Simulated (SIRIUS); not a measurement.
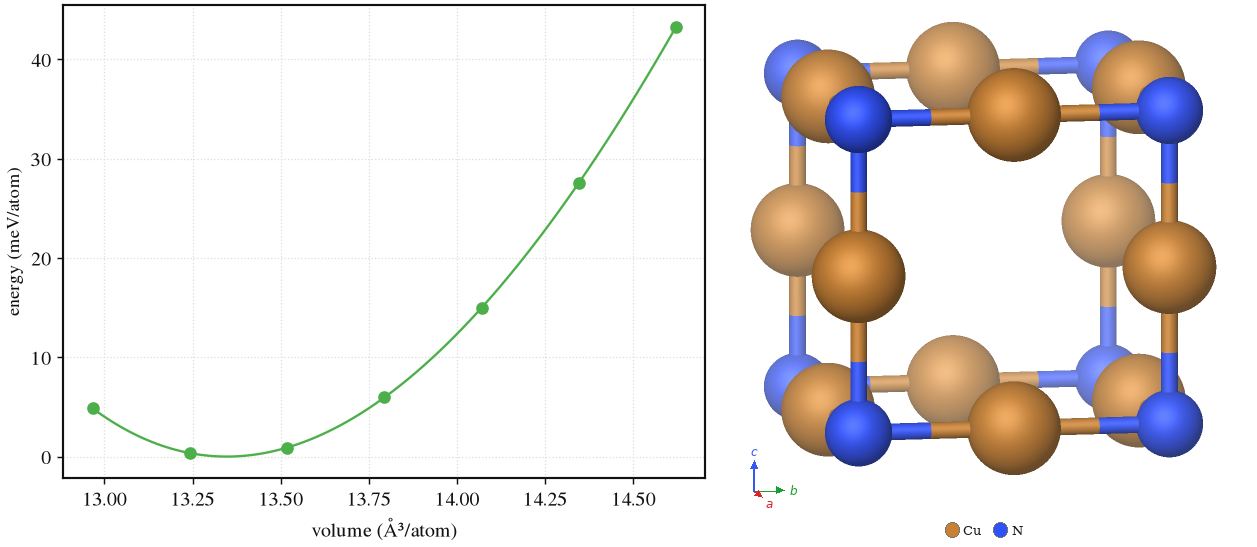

Plotted: energy against volume for Cu₃N, space group Pm-3m (No. 221). The conventional cell is drawn beside the plot.

Starting cell:
```
Cu N
1.0
     3.80700    0.00000    0.00000
     0.00000    3.80700    0.00000
     0.00000    0.00000    3.80700
Cu N
3 1
Direct
  0.00000 0.00000 0.50000
  0.00000 0.50000 0.00000
  0.50000 0.00000 0.00000
  0.00000 0.00000 0.00000
```

How it was computed, with SIRIUS 7.12.0: plane-wave DFT, no spin polarisation; energies at scaled volumes of the given cell, shape and fractions fixed, counted from the fit's minimum, third-order Birch-Murnaghan fit. Level: PBEsol.

```tsv
setting	value
k mesh	7×7×7
occupations	Fermi–Dirac
smearing width	0.05 eV
potentials	dojo sr pbesol 0.4.1 standard
wave cutoff	1254 eV
density cutoff	5016 eV
```

From this curve and the settings, what does the calculation give for the pressure at the same points?

The pressure falls from 4.17 GPa at volume 12.97 Å³/atom to −10.00 GPa at 14.62 Å³/atom, and changes sign near 13.35 Å³/atom.

| volume (Å³/atom) | pressure (GPa) |
| --- | --- |
| 12.97 | 4.17 |
| 13.24 | 1.05 |
| 13.52 | −1.71 |
| 13.79 | −4.17 |
| 14.07 | −6.35 |
| 14.35 | −8.28 |
| 14.62 | −10.00 |

The PBEsol equation of state behind this (4 atoms in its input) took 7.5 min of wall time on 4 threads of Intel Xeon at 2.5 GHz (Skylake/Cascade Lake). The host was shared with other jobs.
